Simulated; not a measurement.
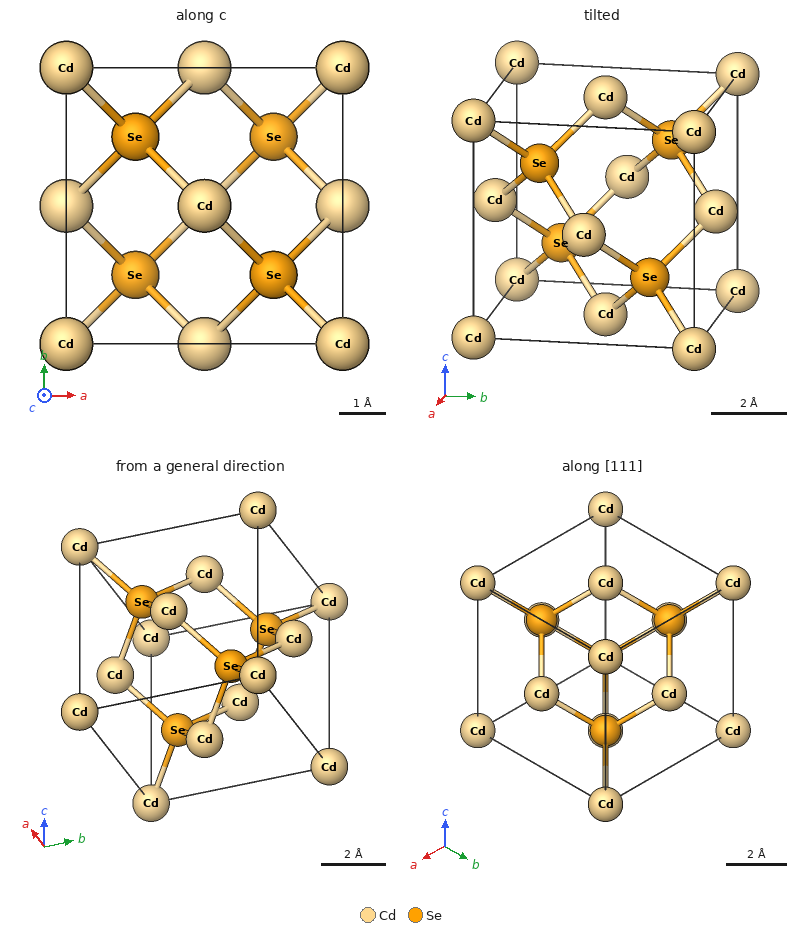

The figure gives a ball-and-stick picture of the atoms, viewed along the c axis, slightly off an axis, from a general direction and along [111]. The parallelepiped is the conventional unit cell.

Unit-cell dimensions: a = 6.07 Å, b = 6.07 Å, c = 6.07 Å, α = 90.00°, β = 90.00°, γ = 90.00°.

Bonding distances used: Cd–Se up to 3.31 Å (cut-off distances).

Question: Count the atoms and give the formula.

Answer: CdSe. The cell holds 4 Cd, 4 Se, counting shared atoms by their share.

Question: What lattice type does the structure have?

Answer: Face-centred cubic.

Question: Determine the space group.

Answer: F-43m (No. 216), with Cd on 4a and Se on 4c.

Question: Structure type?

Answer: Zinc blende (sphalerite type).

Question: Give the coordination environment of Se.

Answer: Four Cd in a tetrahedral arrangement at about 2.6 Å.

Starting structure: a structure listed in the Materials Project. The cell was then strained or its atoms displaced on purpose. It went into a calculation with the program.

A run of the PBE single point behind this (2 atoms in its input) needed 4.9 s of wall time on one thread of Arm Neoverse V2, with a peak memory of 0.36 GiB. The command was `dft run input.yaml --threads 1 --pin off --max-ram 2560MiB --backend cpu --events-out ev --progress --plain --runs-dir out`. The host was shared, and the program was a development build.
